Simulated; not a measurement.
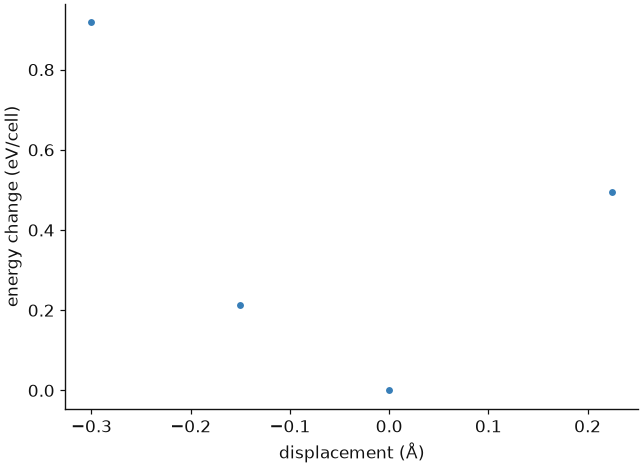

The plot gives the computed energy change against displacement for TaN, space group P6_3/mmc (No. 194).

Structure:
```
CELL_PARAMETERS angstrom
2.90166 0.00000 0.00000
-1.45083 2.51291 0.00000
0.00000 0.00000 5.89152
ATOMIC_POSITIONS crystal
Ta 0.00000 0.00000 0.00000
Ta 0.00000 0.00000 0.50000
N 0.33333 0.66667 0.25000
N 0.66667 0.33333 0.75000
```

Method: one atom of a crystal moved along a line, all else fixed, by plane-wave density functional theory with PAW datasets, free energies less that of the undisturbed cell, pressure positive in compression; scalar-relativistic. Level: r2SCAN, no spin polarisation.

wave cutoff 500 eV; k mesh 18×18×8; occupations Gaussian; smearing width 0.15 eV; k shift (0, 0, 0) (mesh steps); start relaxed; moved atom 1; direction (−0.6504, −0.3755, 0.6603) (Cartesian unit vector).

From this curve and the settings, what does the calculation give for the force along the direction (sum over moved atoms) and pressure at the same points?

The force along the direction (sum over moved atoms) falls from 6.7 eV/Å at displacement −0.300 Å to −4.6 eV/Å at 0.225 Å, and changes sign near 0.00 Å. The pressure goes from 10.2 GPa at displacement −0.300 Å to 5.6 GPa at 0.225 Å, not monotonically, with a low of 0.0 GPa at 0.000 Å.

```csv
displacement (Å),force along the direction (sum over moved atoms) (eV/Å),pressure (GPa)
-0.300,6.7,10.2
-0.150,2.9,2.5
0.000,0.0,0.0
0.225,-4.6,5.6
```

Timing: 4 of the runs behind this (r2SCAN single point; inputs of 4 atoms) took 19 s to 2.1 min of wall time each, on one thread of Intel Xeon Platinum 8259CL (Skylake/Cascade Lake). Launch command: `dft run input.yaml --threads 1 --pin off --max-ram 2560MiB --backend cpu --events-out ev --progress --plain --runs-dir out`. The hosts were shared, and the program was a development build.
